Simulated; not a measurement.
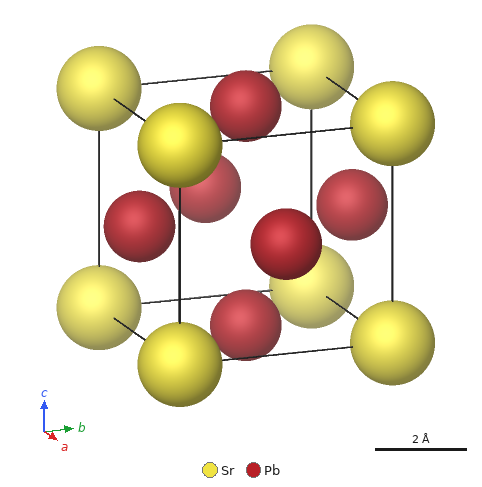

View slightly off an axis, drawn as a spheres-only model. The conventional unit cell is outlined; an atom on or near a face, edge or corner is repeated at each equivalent position.

Lattice parameters: a = 5.00 Å, b = 5.00 Å, c = 5.00 Å, α = 90.00°, β = 90.00°, γ = 90.00°.

Find the formula by counting the atoms in the cell.

SrPb3. The cell holds 1 Sr, 3 Pb, counting shared atoms by their share.

Which of the 230 space groups is it?

Pm-3m (No. 221), with Sr on 1a and Pb on 3c.

Which textbook structure type do you recognise?

Cu₃Au (L1₂) type.

The structure was taken from a structure listed in the Materials Project. Earlier steps of the study may have refined or changed the cell and positions. It went into a calculation with the program.

The PBE single point behind this (4 atoms in its input) took 5.5 s of wall time on one thread (processor not recorded). The program was a development build.
